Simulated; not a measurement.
# ZnS: what the fields show

Input

```
crystal:
  lattice:
    - [0.0, -2.70465, -2.70465]
    - [0.0, 2.70465, -2.70465]
    - [5.4093, 0.0, 0.0]
  atoms:
    - { symbol: Zn, position: [0.4215676578, 0.5, 0.5] }
    - { symbol: Zn, position: [0.0784323422, 0.0, 0.0] }
    - { symbol: S, position: [-0.0497650668, 0.5, 0.25] }
    - { symbol: S, position: [0.5497650668, 0.0, 0.75] }
basis:
  ecutwfc: 420
kpoints:
  mp_grid: { grid: [8, 8, 6] }
hamiltonian:
  xc: pbe
scf:
  occupations: { method: gaussian, width: 0.05 }
output:
  forces: true
  stress: true
  eigenvalues: true
  write_density: true
  write_potential: true
  elf: true
  volumetric_format: npy
```

Run with:

```sh
dft run input.yaml --threads 2 --pin off --max-ram 5120MiB --backend cpu --events-out ev --progress --plain --runs-dir out
```

Below, planes, directions and counts refer to the conventional cell (a = 3.82 Å, b = 3.82 Å, c = 5.41 Å, α = 90.00°, β = 90.00°, γ = 90.00°).

Space group Pmn2₁; not relaxed (largest force 0.7 eV/Å).

Level of theory: DFT PBE, scalar-relativistic, plane waves, PAW.

In a PAW calculation such maps are meaningful between the atoms, not at the nuclei.

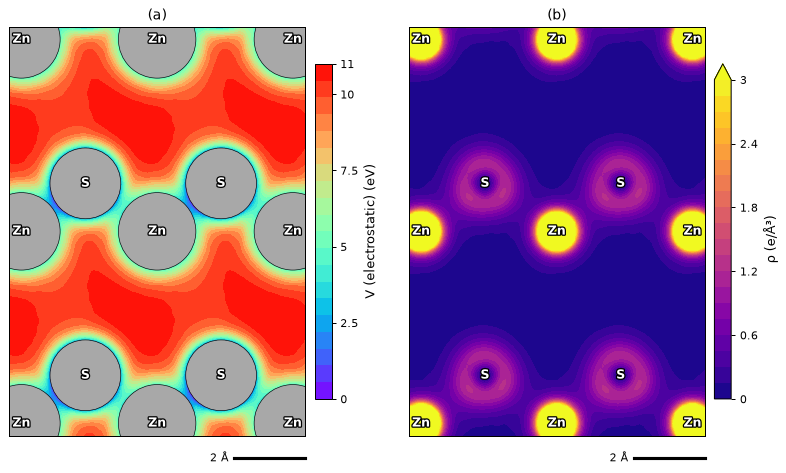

Figure 1. (a) electrostatic potential energy of an electron; (b) valence pseudo-density on the (100) plane of the conventional cell. Grey discs cover the atomic cores in the potential map.

### Describe what can be read from this map.

Atoms in the plane: Zn and S. Zn–S (2.25 Å): the density is about 0.6 e/Å³ at the midpoint. Between the atoms the lowest density in this plane is 0.01 e/Å³. Outside the cores the potential energy rises away from the atoms and is highest about 2.1 Å from the nearest atoms; its zero is arbitrary.

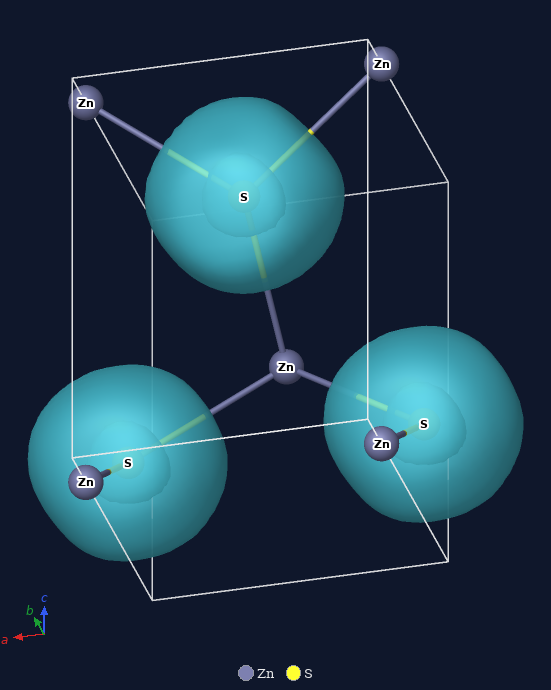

Figure 2. Isosurface of the electron localisation function at 0.65 (cyan), seen at an oblique angle. Only the valence region is drawn (cores and ρ < 0.01 e/Å³ removed). Sticks mark near contacts.

### Where are the electrons localised?

The ELF exceeds this value in two regions wrapped around S (the valence shell of each), counted in one cell of 4 atoms. Regions shared between cells count once. Along the contacts the grid gives the following. Zn–S (2.25 Å): the ELF peaks at about 0.90 in the valence shell of S, 0.8 Å from its nucleus, and is about 0.60 at the midpoint. Zn–S (2.39 Å): the ELF peaks at about 0.90 in the valence shell of S, 0.8 Å from its nucleus, and is about 0.55 at the midpoint.

### Metal or insulator at this level of theory?

It is gapped, with a Kohn–Sham gap of 1.9 eV at the computed k-points, an upper bound to the gap of this method.

The PBE single point behind this (4 atoms in its input) took 13 s on 2 threads of Arm Neoverse V1, with a peak memory of 0.41 GiB. The host was shared, so the time is rough. The program was a development build.
